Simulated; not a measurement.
**Nudged elastic band, with input and output: BC32 (part 2 of 4)**

BC32 (defect cell, 33 atoms in the cell); DFT PBE+D3(BJ), scalar-relativistic, plane waves, PAW, spin-polarised; cutoff 420 eV, 2×2×2 k-mesh, Gaussian smearing of 0.02 eV, collinear spins. The structure derives from a Materials Project entry. It belongs to a series of runs on one base structure; here: climbing-image band for the jump of B by 0.61 A.

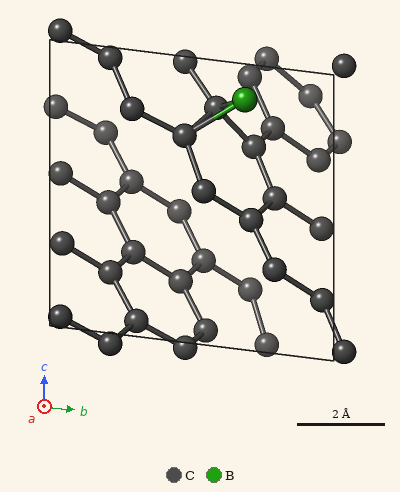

The input geometry (ball-and-stick view of the cell of the calculation, along the a axis).

### Log, continued
```
NEB image 5
preconditioner: auto → Resta (q_TF=auto, 2.398 Å⁻¹)  ε∞=3.4  [insulator: Δε(μ)=0.081 eV  Ē_g=16.141 eV  σ=0.020 eV  W_gap=1.00  n_scr=74 (ndim 8)  ℏωp=25.2 eV  f_vac=0.000  D(μ)=0.23/eV (n_scr^D=0)  ε∞_Penn≈3.4]
spin=Collinear: Resta preconditioning applied to the charge; magnetization (m = ρ↑ − ρ↓) channel mixes plain (no charge-response kernel on spin).
spin-set hold released at iteration 7 (site moments contracting): the magnetisation degrees of freedom join the quasi-Newton model from the next iteration; the mixer history was flushed
the starting moments were not kept: the SCF closed with an absolute magnetisation of 6.2e-5 μB, where they sum to 0.39 μB in size (21 sites). That is at most 0.1 of that sum. Measured as dr2_m measures the in/out step, that magnetisation stands 1.2e-10 eV from none, at or under the dr2_threshold of 1.0e-7 eV: it is no larger than a step whose dr2_m would equal this threshold.
SCF 7 converged in 15 iterations: F = -8185.413414 eV  dr2 = 1.35e-10
NEB iter   1: max|band force component| = 7.258e-1 eV/Å  barrier→ = 0.2923 eV  barrier← = 0.2923 eV  Δτ_max = 0.0521 Å  (108 SCF iters)
  M     (μB):  +0.5000  +0.0000  +0.5000  +0.0000  +0.5000  +0.0000  +0.5000
  M_abs (μB):   0.5238   0.0001   0.5322   0.0000   0.5322   0.0001   0.5238
NEB image 1
Initial density: handed on by an earlier stage of this run
Starting moments: Σ|m| = 0.39 μB on 21 of 33 sites; this step starts from the density that it was given
Initial wavefunctions: those handed on with the density
preconditioner: auto → Resta (q_TF=auto, 2.398 Å⁻¹)  ε∞=3.6  [insulator: Δε(μ)=0.092 eV  Ē_g=15.524 eV  σ=0.020 eV  W_gap=1.00  n_scr=74 (ndim 8)  ℏωp=25.2 eV  f_vac=0.028  D(μ)=0.13/eV (n_scr^D=0)  ε∞_Penn≈3.6]
spin=Collinear: Resta preconditioning applied to the charge; magnetization (m = ρ↑ − ρ↓) channel mixes plain (no charge-response kernel on spin).
the starting moments were not kept: the SCF closed with an absolute magnetisation of 1.0e-5 μB, where they sum to 0.39 μB in size (21 sites). That is at most 0.1 of that sum. Measured as dr2_m measures the in/out step, that magnetisation stands 3.6e-12 eV from none, at or under the dr2_threshold of 1.0e-7 eV: it is no larger than a step whose dr2_m would equal this threshold.
SCF 8 converged in 8 iterations: F = -8185.458504 eV  dr2 = 1.71e-8
NEB image 2
preconditioner: auto → Resta (q_TF=auto, 2.398 Å⁻¹)  ε∞=3.6  [insulator: Δε(μ)=0.026 eV  Ē_g=15.517 eV  σ=0.020 eV  W_gap=0.65  n_scr=74 (ndim 8)  ℏωp=25.2 eV  f_vac=0.027  D(μ)=11.34/eV (n_scr^D=86)  ε∞_Penn≈3.6]
spin=Collinear: Resta preconditioning applied to the charge; magnetization (m = ρ↑ − ρ↓) channel mixes plain (no charge-response kernel on spin).
SCF 9 converged in 12 iterations: F = -8185.325560 eV  dr2 = 1.56e-10
NEB image 3
preconditioner: auto → Resta (q_TF=auto, 2.398 Å⁻¹)  ε∞=3.6  [insulator: Δε(μ)=0.083 eV  Ē_g=15.513 eV  σ=0.020 eV  W_gap=1.00  n_scr=74 (ndim 8)  ℏωp=25.2 eV  f_vac=0.026  D(μ)=0.54/eV (n_scr^D=0)  ε∞_Penn≈3.6]
spin=Collinear: Resta preconditioning applied to the charge; magnetization (m = ρ↑ − ρ↓) channel mixes plain (no charge-response kernel on spin).
the starting moments were not kept: the SCF closed with an absolute magnetisation of 1.7e-6 μB, where they sum to 0.39 μB in size (21 sites). That is at most 0.1 of that sum. Measured as dr2_m measures the in/out step, that magnetisation stands 1.1e-13 eV from none, at or under the dr2_threshold of 1.0e-7 eV: it is no larger than a step whose dr2_m would equal this threshold.
SCF 10 converged in 8 iterations: F = -8185.298526 eV  dr2 = 2.04e-8
NEB image 4
spin=Collinear: Resta preconditioning applied to the charge; magnetization (m = ρ↑ − ρ↓) channel mixes plain (no charge-response kernel on spin).
SCF 11 converged in 12 iterations: F = -8185.325560 eV  dr2 = 1.65e-10
NEB image 5
spin=Collinear: Resta preconditioning applied to the charge; magnetization (m = ρ↑ − ρ↓) channel mixes plain (no charge-response kernel on spin).
the starting moments were not kept: the SCF closed with an absolute magnetisation of 9.3e-6 μB, where they sum to 0.39 μB in size (21 sites). That is at most 0.1 of that sum. Measured as dr2_m measures the in/out step, that magnetisation stands 3.0e-12 eV from none, at or under the dr2_threshold of 1.0e-7 eV: it is no larger than a step whose dr2_m would equal this threshold.
SCF 12 converged in 8 iterations: F = -8185.458504 eV  dr2 = 1.57e-8
NEB iter   2: max|band force component| = 6.068e-1 eV/Å  barrier→ = 0.2017 eV  barrier← = 0.2017 eV  Δτ_max = 0.0689 Å  (48 SCF iters)
[... from here on the SCF iterations and repeated set-up lines of each step are left out, up to the last step ...]
NEB image 1
SCF 13 converged in 8 iterations: F = -8185.490527 eV  dr2 = 1.48e-8
NEB image 2
SCF 14 converged in 11 iterations: F = -8185.378452 eV  dr2 = 2.49e-10
NEB image 3
SCF 15 converged in 8 iterations: F = -8185.353939 eV  dr2 = 2.79e-8
NEB image 4
SCF 16 converged in 11 iterations: F = -8185.378455 eV  dr2 = 2.51e-10
NEB image 5
SCF 17 converged in 8 iterations: F = -8185.490528 eV  dr2 = 1.49e-8
NEB iter   3: max|band force component| = 3.417e-1 eV/Å  barrier→ = 0.1463 eV  barrier← = 0.1463 eV  CI = image 3  Δτ_max = 0.0793 Å  (46 SCF iters)
NEB image 1
SCF 18 converged in 7 iterations: F = -8185.495685 eV  dr2 = 1.91e-8
NEB image 2
SCF 19 converged in 12 iterations: F = -8185.408579 eV  dr2 = 6.42e-11
NEB image 3
SCF 20 converged in 8 iterations: F = -8185.361894 eV  dr2 = 1.91e-8
NEB image 4
SCF 21 converged in 10 iterations: F = -8185.370309 eV  dr2 = 4.99e-9
NEB image 5
SCF 22 converged in 7 iterations: F = -8185.485420 eV  dr2 = 6.55e-8
NEB iter   4: max|band force component| = 9.529e-1 eV/Å  barrier→ = 0.1383 eV  barrier← = 0.1383 eV  CI = image 3  Δτ_max = 0.0408 Å  (44 SCF iters)
NEB image 1
SCF 23 converged in 7 iterations: F = -8185.491005 eV  dr2 = 2.74e-8
NEB image 2
SCF 24 converged in 11 iterations: F = -8185.403455 eV  dr2 = 1.04e-10
NEB image 3
SCF 25 converged in 7 iterations: F = -8185.384886 eV  dr2 = 3.37e-8
NEB image 4
SCF 26 converged in 12 iterations: F = -8185.378746 eV  dr2 = 2.71e-10
NEB image 5
SCF 27 converged in 7 iterations: F = -8185.484689 eV  dr2 = 3.05e-8
NEB iter   5: max|band force component| = 9.227e-1 eV/Å  barrier→ = 0.1214 eV  barrier← = 0.1214 eV  CI = image 4  Δτ_max = 0.0201 Å  (44 SCF iters)
NEB image 1
SCF 28 converged in 6 iterations: F = -8185.495835 eV  dr2 = 3.44e-8
NEB image 2
SCF 29 converged in 11 iterations: F = -8185.418205 eV  dr2 = 4.12e-11
NEB image 3
SCF 30 converged in 7 iterations: F = -8185.389142 eV  dr2 = 2.36e-8
NEB image 4
SCF 31 converged in 11 iterations: F = -8185.380334 eV  dr2 = 1.03e-10
NEB image 5
SCF 32 converged in 6 iterations: F = -8185.488015 eV  dr2 = 2.59e-8
NEB iter   6: max|band force component| = 7.022e-1 eV/Å  barrier→ = 0.1199 eV  barrier← = 0.1199 eV  CI = image 4  Δτ_max = 0.0315 Å  (41 SCF iters)
NEB image 1
SCF 33 converged in 6 iterations: F = -8185.495101 eV  dr2 = 6.76e-9
NEB image 2
SCF 34 converged in 8 iterations: F = -8185.415303 eV  dr2 = 1.14e-9
NEB image 3
SCF 35 converged in 6 iterations: F = -8185.390716 eV  dr2 = 2.94e-8
NEB image 4
SCF 36 converged in 10 iterations: F = -8185.388040 eV  dr2 = 6.28e-11
NEB image 5
SCF 37 converged in 6 iterations: F = -8185.491305 eV  dr2 = 9.82e-8
NEB iter   7: max|band force component| = 1.647e-1 eV/Å  barrier→ = 0.1122 eV  barrier← = 0.1122 eV  CI = image 4  Δτ_max = 0.0401 Å  (36 SCF iters)
NEB image 1
SCF 38 converged in 6 iterations: F = -8185.497256 eV  dr2 = 2.53e-8
NEB image 2
SCF 39 converged in 9 iterations: F = -8185.426995 eV  dr2 = 1.53e-10
NEB image 3
SCF 40 converged in 7 iterations: F = -8185.389058 eV  dr2 = 2.15e-8
NEB image 4
SCF 41 converged in 11 iterations: F = -8185.380480 eV  dr2 = 1.93e-10
NEB image 5
SCF 42 converged in 7 iterations: F = -8185.481463 eV  dr2 = 4.15e-8
NEB iter   8: max|band force component| = 1.234e-1 eV/Å  barrier→ = 0.1197 eV  barrier← = 0.1197 eV  CI = image 4  Δτ_max = 0.0398 Å  (40 SCF iters)
NEB image 1
SCF 43 converged in 5 iterations: F = -8185.499001 eV  dr2 = 6.28e-8
NEB image 2
SCF 44 converged in 9 iterations: F = -8185.436564 eV  dr2 = 7.31e-11
NEB image 3
SCF 45 converged in 6 iterations: F = -8185.386957 eV  dr2 = 7.90e-8
NEB image 4
SCF 46 converged in 12 iterations: F = -8185.383971 eV  dr2 = 6.24e-10
NEB image 5
SCF 47 converged in 6 iterations: F = -8185.472316 eV  dr2 = 6.04e-8
NEB iter   9: max|band force component| = 2.182e-1 eV/Å  barrier→ = 0.1162 eV  barrier← = 0.1162 eV  CI = image 4  Δτ_max = 0.0200 Å  (38 SCF iters)
NEB image 1
SCF 48 converged in 5 iterations: F = -8185.498328 eV  dr2 = 2.31e-8
NEB image 2
SCF 49 converged in 8 iterations: F = -8185.432893 eV  dr2 = 5.87e-10
NEB image 3
SCF 50 converged in 6 iterations: F = -8185.388323 eV  dr2 = 1.93e-8
NEB image 4
SCF 51 converged in 6 iterations: F = -8185.385208 eV  dr2 = 7.92e-8
NEB image 5
SCF 52 converged in 6 iterations: F = -8185.477969 eV  dr2 = 3.66e-8
NEB iter  10: max|band force component| = 1.363e-1 eV/Å  barrier→ = 0.1150 eV  barrier← = 0.1150 eV  CI = image 4  Δτ_max = 0.0199 Å  (31 SCF iters)
NEB image 1
SCF 53 converged in 5 iterations: F = -8185.497182 eV  dr2 = 9.22e-8
NEB image 2
SCF 54 converged in 7 iterations: F = -8185.426827 eV  dr2 = 4.33e-9
NEB image 3
SCF 55 converged in 6 iterations: F = -8185.389085 eV  dr2 = 3.46e-8
NEB image 4
SCF 56 converged in 7 iterations: F = -8185.381940 eV  dr2 = 8.42e-9
NEB image 5
SCF 57 converged in 6 iterations: F = -8185.482171 eV  dr2 = 1.99e-8
NEB iter  11: max|band force component| = 2.089e-1 eV/Å  barrier→ = 0.1183 eV  barrier← = 0.1183 eV  CI = image 4  Δτ_max = 0.0100 Å  (31 SCF iters)
NEB image 1
SCF 58 converged in 4 iterations: F = -8185.496839 eV  dr2 = 8.62e-8
NEB image 2
SCF 59 converged in 9 iterations: F = -8185.424086 eV  dr2 = 7.76e-11
NEB image 3
SCF 60 converged in 6 iterations: F = -8185.388612 eV  dr2 = 9.03e-9
NEB image 4
SCF 61 converged in 6 iterations: F = -8185.383831 eV  dr2 = 3.03e-8
NEB image 5
SCF 62 converged in 5 iterations: F = -8185.483568 eV  dr2 = 6.48e-8
NEB iter  12: max|band force component| = 2.103e-1 eV/Å  barrier→ = 0.1164 eV  barrier← = 0.1164 eV  CI = image 4  Δτ_max = 0.0050 Å  (30 SCF iters)
NEB image 1
SCF 63 converged in 4 iterations: F = -8185.496670 eV  dr2 = 2.60e-8
NEB image 2
SCF 64 converged in 7 iterations: F = -8185.423821 eV  dr2 = 1.36e-9
NEB image 3
SCF 65 converged in 6 iterations: F = -8185.389810 eV  dr2 = 1.21e-8
NEB image 4
SCF 66 converged in 5 iterations: F = -8185.383288 eV  dr2 = 5.28e-8
NEB image 5
SCF 67 converged in 5 iterations: F = -8185.484730 eV  dr2 = 3.04e-8
NEB iter  13: max|band force component| = 5.473e-2 eV/Å  barrier→ = 0.1169 eV  barrier← = 0.1169 eV  CI = image 4  Δτ_max = 0.0100 Å  (27 SCF iters)
NEB image 1
SCF 68 converged in 5 iterations: F = -8185.496074 eV  dr2 = 9.19e-9
NEB image 2
SCF 69 converged in 7 iterations: F = -8185.421424 eV  dr2 = 1.51e-9
NEB image 3
SCF 70 converged in 6 iterations: F = -8185.390419 eV  dr2 = 1.08e-8
NEB image 4
SCF 71 converged in 6 iterations: F = -8185.382400 eV  dr2 = 2.69e-8
NEB image 5
SCF 72 converged in 5 iterations: F = -8185.486828 eV  dr2 = 6.32e-8
NEB iter  14: max|band force component| = 9.932e-2 eV/Å  barrier→ = 0.1178 eV  barrier← = 0.1178 eV  CI = image 4  Δτ_max = 0.0050 Å  (29 SCF iters)
  M     (μB):  +0.5000  -0.0000  +0.5000  +0.0000  +0.0000  +0.0000  +0.5000
  M_abs (μB):   0.5238   0.0000   0.6569   0.0000   0.0000   0.0000   0.5238
NEB image 1
spin=Collinear: Resta preconditioning applied to the charge; magnetization (m = ρ↑ − ρ↓) channel mixes plain (no charge-response kernel on spin).
the starting moments were not kept: the SCF closed with an absolute magnetisation of 6.7e-6 μB, where they sum to 0.39 μB in size (21 sites). That is at most 0.1 of that sum. Measured as dr2_m measures the in/out step, that magnetisation stands 2.7e-12 eV from none, at or under the dr2_threshold of 1.0e-7 eV: it is no larger than a step whose dr2_m would equal this threshold.
SCF 73 converged in 4 iterations: F = -8185.495763 eV  dr2 = 2.92e-8
NEB image 2
preconditioner: auto → Resta (q_TF=auto, 2.398 Å⁻¹)  ε∞=3.6  [insulator: Δε(μ)=0.080 eV  Ē_g=15.516 eV  σ=0.020 eV  W_gap=1.00  n_scr=74 (ndim 8)  ℏωp=25.2 eV  f_vac=0.029  D(μ)=0.26/eV (n_scr^D=0)  ε∞_Penn≈3.6]
spin=Collinear: Resta preconditioning applied to the charge; magnetization (m = ρ↑ − ρ↓) channel mixes plain (no charge-response kernel on spin).
the starting moments were not kept: 1 of 21 ended reversed and 10 kept their direction, counting a site from 0.1 of the cell's largest site moment. The largest reversed, site 25 (counted from 0, in the order of the report's site_moments_mub), started with +0.01 μB and closes at -7.1e-3 μB in its sphere.
SCF 74 converged in 7 iterations: F = -8185.419950 eV  dr2 = 3.29e-10
NEB image 3
preconditioner: auto → Resta (q_TF=auto, 2.398 Å⁻¹)  ε∞=3.6  [insulator: Δε(μ)=0.181 eV  Ē_g=15.512 eV  σ=0.020 eV  W_gap=1.00  n_scr=74 (ndim 8)  ℏωp=25.2 eV  f_vac=0.029  D(μ)=0.00/eV (n_scr^D=0)  ε∞_Penn≈3.6]
spin=Collinear: Resta preconditioning applied to the charge; magnetization (m = ρ↑ − ρ↓) channel mixes plain (no charge-response kernel on spin).
the starting moments were not kept: the SCF closed with an absolute magnetisation of 4.3e-6 μB, where they sum to 0.39 μB in size (21 sites). That is at most 0.1 of that sum. Measured as dr2_m measures the in/out step, that magnetisation stands 1.6e-12 eV from none, at or under the dr2_threshold of 1.0e-7 eV: it is no larger than a step whose dr2_m would equal this threshold.
SCF 75 converged in 5 iterations: F = -8185.390609 eV  dr2 = 1.95e-8
NEB image 4
preconditioner: auto → Resta (q_TF=auto, 2.398 Å⁻¹)  ε∞=3.6  [insulator: Δε(μ)=0.050 eV  Ē_g=15.513 eV  σ=0.020 eV  W_gap=0.92  n_scr=74 (ndim 8)  ℏωp=25.2 eV  f_vac=0.029  D(μ)=5.81/eV (n_scr^D=26)  ε∞_Penn≈3.6]
spin=Collinear: Resta preconditioning applied to the charge; magnetization (m = ρ↑ − ρ↓) channel mixes plain (no charge-response kernel on spin).
the starting moments were not kept: the SCF closed with an absolute magnetisation of 6.1e-5 μB, where they sum to 0.39 μB in size (21 sites). That is at most 0.1 of that sum. Measured as dr2_m measures the in/out step, that magnetisation stands 2.3e-10 eV from none, at or under the dr2_threshold of 1.0e-7 eV: it is no larger than a step whose dr2_m would equal this threshold.
SCF 76 converged in 5 iterations: F = -8185.382057 eV  dr2 = 6.88e-8
NEB image 5
preconditioner: auto → Resta (q_TF=auto, 2.398 Å⁻¹)  ε∞=3.6  [insulator: Δε(μ)=0.102 eV  Ē_g=15.520 eV  σ=0.020 eV  W_gap=1.00  n_scr=74 (ndim 8)  ℏωp=25.2 eV  f_vac=0.029  D(μ)=0.04/eV (n_scr^D=0)  ε∞_Penn≈3.6]
spin=Collinear: Resta preconditioning applied to the charge; magnetization (m = ρ↑ − ρ↓) channel mixes plain (no charge-response kernel on spin).
the starting moments were not kept: the SCF closed with an absolute magnetisation of 1.4e-5 μB, where they sum to 0.39 μB in size (21 sites). That is at most 0.1 of that sum. Measured as dr2_m measures the in/out step, that magnetisation stands 1.0e-11 eV from none, at or under the dr2_threshold of 1.0e-7 eV: it is no larger than a step whose dr2_m would equal this threshold.
SCF 77 converged in 4 iterations: F = -8185.487774 eV  dr2 = 9.87e-8
NEB image 1
NSCF: frozen V_eff on 4 k-points
NEB image 2
NSCF: frozen V_eff on 4 k-points
NEB image 3
NSCF: frozen V_eff on 4 k-points
NEB image 5
NSCF: frozen V_eff on 4 k-points
NEB image 4
NSCF: frozen V_eff on 4 k-points
the band table was solved once a step of the walk had ended and its energy, with any forces and stress, was formed, with the checks that follow a solve (3964 applications of the Hamiltonian). They found nothing against the state; the energy, forces and stress were not computed again (output.eigenvalues in the input reference)
NEB iter  15: max|band force component| = 4.399e-2 eV/Å  barrier→ = 0.1181 eV  barrier← = 0.1181 eV  CI = image 4  Δτ_max = 0.0000 Å  (25 SCF iters)
  M     (μB):  +0.5000  -0.0000  +0.5000  +0.0000  +0.0000  +0.0000  +0.5000
  M_abs (μB):   0.5238   0.0000   0.6575   0.0000   0.0001   0.0000   0.5238
NEB image 4, for a test of the images' electronic states
NEB image 0, for a test of the images' electronic states
Initial wavefunctions: pseudopotential atomic-orbital guess (no wavefunctions were taken with the density)
preconditioner: auto → Resta (q_TF=auto, 2.398 Å⁻¹)  ε∞=3.6  [insulator: Δε(μ)=0.107 eV  Ē_g=15.526 eV  σ=0.020 eV  W_gap=1.00  n_scr=74 (ndim 8)  ℏωp=25.2 eV  f_vac=0.031  D(μ)=0.03/eV (n_scr^D=0)  ε∞_Penn≈3.6]
spin=Collinear: Resta preconditioning applied to the charge; magnetization (m = ρ↑ − ρ↓) channel mixes plain (no charge-response kernel on spin).
SCF 78 converged in 16 iterations: F = -8185.492837 eV  dr2 = 7.67e-10
NEB image 4, for a test of the images' electronic states
preconditioner: auto → Kerker (q_TF=auto, 2.398 Å⁻¹)  [metal: Δε(μ)=0.008 eV  Ē_g=15.516 eV  σ=0.020 eV  W_gap=0.24  n_scr=74 (ndim 8)  ℏωp=25.2 eV  f_vac=0.029  D(μ)=26.68/eV (n_scr^D=346)]
spin=Collinear: Kerker preconditioning applied to the charge; magnetization (m = ρ↑ − ρ↓) channel mixes plain (no charge-response kernel on spin).
preconditioner: auto → Resta (q_TF=auto, 2.398 Å⁻¹)  ε∞=3.6  [insulator: Δε(μ)=0.031 eV  Ē_g=15.516 eV  σ=0.020 eV  W_gap=0.73  n_scr=74 (ndim 8)  ℏωp=25.2 eV  f_vac=0.029  D(μ)=14.56/eV (n_scr^D=134)  ε∞_Penn≈3.6]
spin=Collinear: Resta preconditioning applied to the charge; magnetization (m = ρ↑ − ρ↓) channel mixes plain (no charge-response kernel on spin).
SCF 79 converged in 13 iterations: F = -8185.382057 eV  dr2 = 3.20e-10
NEB image 4, for a test of the images' electronic states
preconditioner: auto → Resta (q_TF=auto, 2.398 Å⁻¹)  ε∞=3.6  [insulator: Δε(μ)=0.145 eV  Ē_g=15.519 eV  σ=0.020 eV  W_gap=1.00  n_scr=74 (ndim 8)  ℏωp=25.2 eV  f_vac=0.028  D(μ)=0.00/eV (n_scr^D=0)  ε∞_Penn≈3.6]
spin=Collinear: Resta preconditioning applied to the charge; magnetization (m = ρ↑ − ρ↓) channel mixes plain (no charge-response kernel on spin).
SCF 80 converged in 9 iterations: F = -8185.382057 eV  dr2 = 8.26e-9
NEB image 6, for a test of the images' electronic states
preconditioner: auto → Resta (q_TF=auto, 2.398 Å⁻¹)  ε∞=3.6  [insulator: Δε(μ)=0.114 eV  Ē_g=15.527 eV  σ=0.020 eV  W_gap=1.00  n_scr=74 (ndim 8)  ℏωp=25.2 eV  f_vac=0.031  D(μ)=0.01/eV (n_scr^D=0)  ε∞_Penn≈3.6]
spin=Collinear: Resta preconditioning applied to the charge; magnetization (m = ρ↑ − ρ↓) channel mixes plain (no charge-response kernel on spin).
SCF 81 converged in 19 iterations: F = -8185.492837 eV  dr2 = 8.19e-12
NEB image 1, for a test of the images' electronic states
preconditioner: auto → Kerker (q_TF=auto, 2.398 Å⁻¹)  [metal: Δε(μ)=0.016 eV  Ē_g=15.523 eV  σ=0.020 eV  W_gap=0.44  n_scr=74 (ndim 8)  ℏωp=25.2 eV  f_vac=0.030  D(μ)=11.95/eV (n_scr^D=98)]
spin=Collinear: Kerker preconditioning applied to the charge; magnetization (m = ρ↑ − ρ↓) channel mixes plain (no charge-response kernel on spin).
preconditioner: auto → Resta (q_TF=auto, 2.398 Å⁻¹)  ε∞=3.6  [insulator: Δε(μ)=0.027 eV  Ē_g=15.522 eV  σ=0.020 eV  W_gap=0.67  n_scr=74 (ndim 8)  ℏωp=25.2 eV  f_vac=0.029  D(μ)=8.80/eV (n_scr^D=74)  ε∞_Penn≈3.6]
spin=Collinear: Resta preconditioning applied to the charge; magnetization (m = ρ↑ − ρ↓) channel mixes plain (no charge-response kernel on spin).
SCF 82 converged in 12 iterations: F = -8185.495763 eV  dr2 = 4.92e-11
```

Cost: a run of the PBE+D3(BJ) path search behind this (33 atoms in its input) took 7.4 min on 4 threads of Intel Xeon Platinum 8581C (Emerald Rapids), with a peak memory of 2.2 GiB. Launch command: `dft run input.yaml --threads 4 --pin off --max-ram 8192MiB --backend cpu --events-out ev --progress --plain --runs-dir out`. The host was shared with other jobs. The program was a development build.
